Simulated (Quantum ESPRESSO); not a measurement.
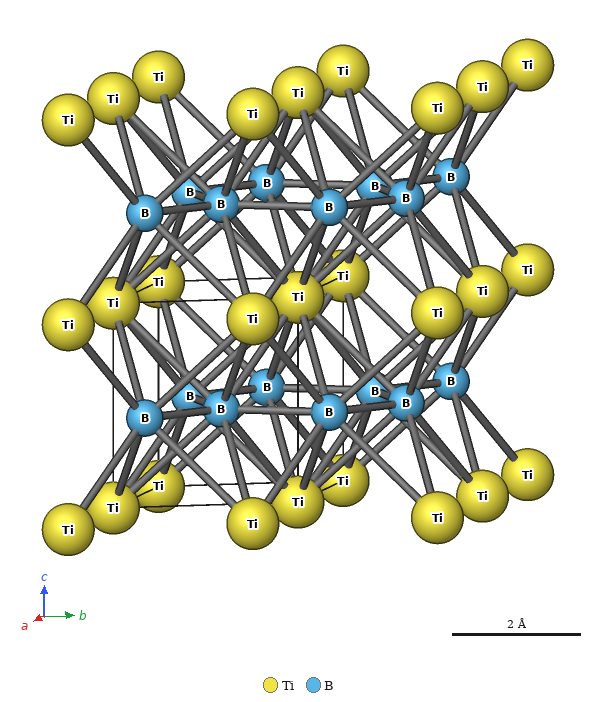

The starting structure (ball-and-stick view of the cell of the calculation, repeated 2 × 2 × 2, seen slightly off an axis). An atom can appear more than once, as a periodic image.

**TiB$_{2}$: geometry relaxation (part 1 of 2)**

The run: geometry relaxation of TiB$_{2}$ (P2/m, 3 atoms in the cell). Method and program: Kohn-Sham DFT of a periodic cell, PBEsol, GBRV 1.5 PBEsol, no spin polarisation (Quantum ESPRESSO 7.5).

The structure derives from an entry of the Crystallography Open Database.

**Input**
```
&CONTROL
  calculation = 'relax'
  prefix = 'pwscf'
  outdir = './tmp'
  pseudo_dir = './pseudo'
  tprnfor = .true.
  tstress = .true.
  disk_io = 'low'
  nstep = 40
  forc_conv_thr = 0.0004
  etot_conv_thr = 1d-05
/
&SYSTEM
  ibrav = 0
  nat = 3
  ntyp = 2
  ecutwfc = 45
  ecutrho = 360
  nbnd = 15
  occupations = 'smearing'
  smearing = 'fd'
  degauss = 0.00367493
/
&ELECTRONS
  conv_thr = 6d-10
  electron_maxstep = 120
  mixing_beta = 0.5
/
&IONS
  ion_dynamics = 'bfgs'
/
ATOMIC_SPECIES
Ti    47.8670 ti_pbesol_v1.4.uspp.F.UPF
B     10.8100 b_pbesol_v1.4.uspp.F.UPF
CELL_PARAMETERS angstrom
   3.0292000000    0.0302920000    0.0000000000
  -1.4883663585    2.6082181531    0.0000000000
   0.0000000000    0.0000000000    3.2284000000
ATOMIC_POSITIONS crystal
Ti     0.0000000000    0.0000000000    0.0000000000
B      0.6666666667    0.3333333333    0.5000000000
B      0.3333333333    0.6666666667    0.5000000000
K_POINTS automatic
10 10 8 0 0 0
```

Launch command:
```bash
OMP_NUM_THREADS=1 mpirun -n 2 pw.x -nk 2 -in pw.in > pw.out
```

**The program's output**
```
This program is part of the open-source Quantum ESPRESSO suite
     for quantum simulation of materials; please cite
         "P. Giannozzi et al., J. Phys.:Condens. Matter 21 395502 (2009);
         "P. Giannozzi et al., J. Phys.:Condens. Matter 29 465901 (2017);
         "P. Giannozzi et al., J. Chem. Phys. 152 154105 (2020);
          URL
     in publications or presentations arising from this work. More details at

     Message from routine setup:
     using ibrav=0 with symmetry is DISCOURAGED, use correct ibrav instead

     K-points division:     npool     =       2
     Subspace diagonalization in iterative solution of the eigenvalue problem:
     a serial algorithm will be used

     G-vector sticks info
     --------------------
     sticks:   dense  smooth     PW     G-vecs:    dense   smooth      PW
     Sum         815     411    145                19971     7037    1455

     Using Slab Decomposition

     bravais-lattice index     =            0
     lattice parameter (alat)  =       5.7246  a.u.
     unit-cell volume          =     173.1119 (a.u.)^3
     number of atoms/cell      =            3
     number of atomic types    =            2
     number of electrons       =        18.00
     number of Kohn-Sham states=           15
     kinetic-energy cutoff     =      45.0000  Ry
     charge density cutoff     =     360.0000  Ry
     scf convergence threshold =      6.0E-10
     mixing beta               =       0.5000
     number of iterations used =            8  plain     mixing
     energy convergence thresh.=      1.0E-05
     force convergence thresh. =      4.0E-04
     Exchange-correlation= SLA  PW   PSX  PSC
                           (   1   4  10   8   0   0   0)
     nstep                     =           40

     celldm(1)=   5.724645  celldm(2)=   0.000000  celldm(3)=   0.000000
     celldm(4)=   0.000000  celldm(5)=   0.000000  celldm(6)=   0.000000

     crystal axes: (cart. coord. in units of alat)
               a(1) = (   0.999950   0.010000   0.000000 )
               a(2) = (  -0.491315   0.860982   0.000000 )
               a(3) = (   0.000000   0.000000   1.065707 )

     reciprocal axes: (cart. coord. in units 2 pi/alat)
               b(1) = (  0.994376  0.567435 -0.000000 )
               b(2) = ( -0.011549  1.154874  0.000000 )
               b(3) = (  0.000000 -0.000000  0.938345 )

     PseudoPot. # 1 for Ti read from file:
     ti_pbesol_v1.4.uspp.F.UPF
     Pseudo is Ultrasoft + core correction, Zval = 12.0
     Generated by new atomic code, or converted to UPF format
     Using radial grid of  851 points,  6 beta functions with:
                l(1) =   0
                l(2) =   0
                l(3) =   1
                l(4) =   1
                l(5) =   2
                l(6) =   2
     Q(r) pseudized with  6 coefficients,  rinner =    1.000   1.000   1.000
                                                       1.000   1.000

     PseudoPot. # 2 for B  read from file:
     b_pbesol_v1.4.uspp.F.UPF
     Pseudo is Ultrasoft + core correction, Zval =  3.0
     Generated by new atomic code, or converted to UPF format
     Using radial grid of  781 points,  4 beta functions with:
                l(1) =   0
                l(2) =   0
                l(3) =   1
                l(4) =   1
     Q(r) pseudized with  8 coefficients,  rinner =    1.100   1.100   1.100

     atomic species   valence    mass     pseudopotential
     Ti               12.00    47.86700     Ti( 1.00)
     B                 3.00    10.81000     B ( 1.00)

      4 Sym. Ops., with inversion, found

   Cartesian axes

     site n.     atom                  positions (alat units)
         1        Ti     tau(   1) = (   0.0000000   0.0000000   0.0000000  )
         2        B      tau(   2) = (   0.5028616   0.2936605   0.5328533  )
         3        B      tau(   3) = (   0.0057732   0.5773214   0.5328533  )

     number of k points=   260  Fermi-Dirac smearing, width (Ry)=  0.0037

     Number of k-points >= 100: set verbosity='high' to print them.

     Dense  grid:    19971 G-vectors     FFT dimensions: (  36,  36,  40)

     Smooth grid:     7037 G-vectors     FFT dimensions: (  25,  25,  27)

     Check: negative core charge=   -0.000011

     Initial potential from superposition of free atoms

     starting charge      16.9994, renormalised to      18.0000

     negative rho (up, down):  7.143E-04 0.000E+00
     Starting wfcs are   18 randomized atomic wfcs

     Self-consistent Calculation

     iteration #  1     ecut=    45.00 Ry     beta= 0.50
     Davidson diagonalization with overlap
     ethr =  1.00E-02,  avg # of iterations =  2.9

     negative rho (up, down):  8.533E-04 0.000E+00

     total energy              =    -131.82180332 Ry
     estimated scf accuracy    <       0.72280340 Ry

     iteration #  2     ecut=    45.00 Ry     beta= 0.50
     Davidson diagonalization with overlap
     ethr =  4.02E-03,  avg # of iterations =  2.6

     negative rho (up, down):  6.292E-04 0.000E+00

     total energy              =    -131.96127473 Ry
     estimated scf accuracy    <       0.66147685 Ry

     iteration #  3     ecut=    45.00 Ry     beta= 0.50
     Davidson diagonalization with overlap
     ethr =  3.67E-03,  avg # of iterations =  1.3

     negative rho (up, down):  5.917E-04 0.000E+00

     total energy              =    -132.10167612 Ry
     estimated scf accuracy    <       0.01806730 Ry

     iteration #  4     ecut=    45.00 Ry     beta= 0.50
     Davidson diagonalization with overlap
     ethr =  1.00E-04,  avg # of iterations =  2.7

     negative rho (up, down):  5.757E-04 0.000E+00

     total energy              =    -132.10674551 Ry
     estimated scf accuracy    <       0.00107557 Ry

     iteration #  5     ecut=    45.00 Ry     beta= 0.50
     Davidson diagonalization with overlap
     ethr =  5.98E-06,  avg # of iterations =  3.9

     negative rho (up, down):  5.660E-04 0.000E+00

     total energy              =    -132.10696300 Ry
     estimated scf accuracy    <       0.00001346 Ry

     iteration #  6     ecut=    45.00 Ry     beta= 0.50
     Davidson diagonalization with overlap
     ethr =  7.48E-08,  avg # of iterations =  2.9

     negative rho (up, down):  5.652E-04 0.000E+00

     total energy              =    -132.10696780 Ry
     estimated scf accuracy    <       0.00000065 Ry

     iteration #  7     ecut=    45.00 Ry     beta= 0.50
     Davidson diagonalization with overlap
     ethr =  3.63E-09,  avg # of iterations =  2.7

     negative rho (up, down):  5.651E-04 0.000E+00

     total energy              =    -132.10696805 Ry
     estimated scf accuracy    <       0.00000024 Ry

     iteration #  8     ecut=    45.00 Ry     beta= 0.50
     Davidson diagonalization with overlap
     ethr =  1.36E-09,  avg # of iterations =  1.7

     negative rho (up, down):  5.651E-04 0.000E+00

     total energy              =    -132.10696811 Ry
     estimated scf accuracy    <          4.8E-09 Ry

     iteration #  9     ecut=    45.00 Ry     beta= 0.50
     Davidson diagonalization with overlap
     ethr =  2.69E-11,  avg # of iterations =  2.8

     negative rho (up, down):  5.651E-04 0.000E+00

     End of self-consistent calculation

     Number of k-points >= 100: set verbosity='high' to print the bands.

     the Fermi energy is    15.0137 ev

!    total energy              =    -132.10696811 Ry
     estimated scf accuracy    <          3.9E-10 Ry
     smearing contrib. (-TS)   =      -0.00042603 Ry
     internal energy E=F+TS    =    -132.10654208 Ry

     The total energy is F=E-TS. E is the sum of the following terms:
     one-electron contribution =     -29.68470504 Ry
     hartree contribution      =      24.20580362 Ry
     xc contribution           =     -24.00930696 Ry
     ewald contribution        =    -102.61833369 Ry

     convergence has been achieved in   9 iterations

     negative rho (up, down):  5.651E-04 0.000E+00

     Forces acting on atoms (cartesian axes, Ry/au):

     atom    1 type  1   force =     0.00000000    0.00000000    0.00000000
     atom    2 type  2   force =     0.00305317   -0.00030102    0.00000000
     atom    3 type  2   force =    -0.00305317    0.00030102   -0.00000000

     Total force =     0.004339     Total SCF correction =     0.000000

     Computing stress (Cartesian axis) and pressure

     negative rho (up, down):  5.651E-04 0.000E+00
          total   stress  (Ry/bohr**3)                   (kbar)     P=      -47.72
  -0.00027000  -0.00038348   0.00000000          -39.72      -56.41        0.00
  -0.00038348  -0.00027130   0.00000000          -56.41      -39.91        0.00
   0.00000000   0.00000000  -0.00043191            0.00        0.00      -63.54

     BFGS Geometry Optimization
     Energy error            =      1.9E-05 Ry
     Gradient error          =      3.1E-03 Ry/Bohr

     number of scf cycles    =   1
     number of bfgs steps    =   0

     energy             new  =    -132.1069681100 Ry

     new trust radius        =       0.0030679695 bohr
     new conv_thr            =       0.0000000006 Ry

ATOMIC_POSITIONS (crystal)
Ti               0.0000000000        0.0000000000        0.0000000000
B                0.6671671671        0.3332664476        0.5000000000
B                0.3328328329        0.6667335524        0.5000000000

     NEW-OLD atomic charge density approx. for the potential

     Check: negative core charge=   -0.000011

     negative rho (up, down):  5.651E-04 0.000E+00

     Self-consistent Calculation

     iteration #  1     ecut=    45.00 Ry     beta= 0.50
     Davidson diagonalization with overlap
     ethr =  1.00E-06,  avg # of iterations =  2.1

     Threshold (ethr) on eigenvalues was too large:
     Diagonalizing with lowered threshold

     Davidson diagonalization with overlap
     ethr =  2.40E-08,  avg # of iterations =  2.5

     negative rho (up, down):  5.651E-04 0.000E+00

     total energy              =    -132.10698055 Ry
     estimated scf accuracy    <       0.00000439 Ry

     iteration #  2     ecut=    45.00 Ry     beta= 0.50
     Davidson diagonalization with overlap
     ethr =  2.44E-08,  avg # of iterations =  2.0

     negative rho (up, down):  5.651E-04 0.000E+00

     total energy              =    -132.10698085 Ry
     estimated scf accuracy    <       0.00000028 Ry

     iteration #  3     ecut=    45.00 Ry     beta= 0.50
     Davidson diagonalization with overlap
     ethr =  1.54E-09,  avg # of iterations =  2.0

     negative rho (up, down):  5.651E-04 0.000E+00

     total energy              =    -132.10698089 Ry
     estimated scf accuracy    <       0.00000002 Ry

     iteration #  4     ecut=    45.00 Ry     beta= 0.50
     Davidson diagonalization with overlap
     ethr =  1.35E-10,  avg # of iterations =  1.8

     negative rho (up, down):  5.651E-04 0.000E+00
```

The PBEsol relaxation behind this (3 atoms in its input) took 46 s (wall time) on 2 MPI ranks of Arm Neoverse V2. The host was shared with other jobs, which can slow a run.
